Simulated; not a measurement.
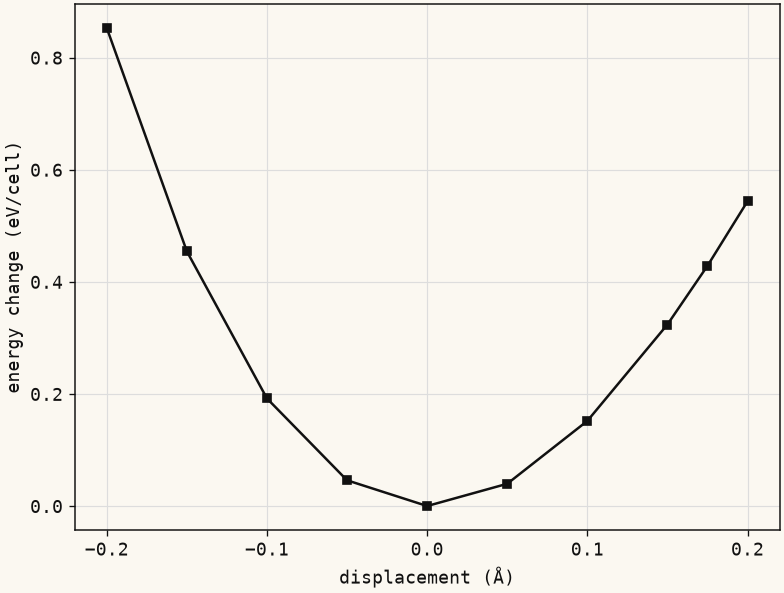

The plot gives the computed energy change against displacement.

How it was computed, with an electronic-structure code: one atom of a crystal moved along a line, all else fixed, by plane-wave density functional theory with PAW datasets, free energies less that of the undisturbed cell, pressure positive in compression; scalar-relativistic. Level: PBE, no spin polarisation.

For which of these solids was it computed?
A. BN, P6_3mc (No. 186), 6.0 Å³/atom, direction [0.0, 0.0, 1.0], moved atom 1
B. Rh, Fm-3m (No. 225), 13.8 Å³/atom, direction [0.70711, 0.70711, 0.0], moved atom 1
C. C, P6_3/mmc (No. 194), 11.2 Å³/atom, direction [-0.5, -0.86603, 0.0], moved atom 1

A, BN: energy change from 0.0000 eV/cell to 0.8528 eV/cell. The others give: C, energy change from 0.00 eV/cell to 2.35 eV/cell; Rh, energy change from 0.00 eV/cell to 2.91 eV/cell.

For BN, limits of the calculation: reference crystal is not relaxed.

For Rh, limits of the calculation: reference crystal is not relaxed.

Time and hardware: 21 of the runs behind this (PBE single point; inputs of 4 to 8 atoms) took 0.99 s to 1.9 min of wall time each (median 9 s), on 1 to 2 threads of various Arm Neoverse and Intel Xeon processors. The hosts were shared with other jobs. The program was a development build.
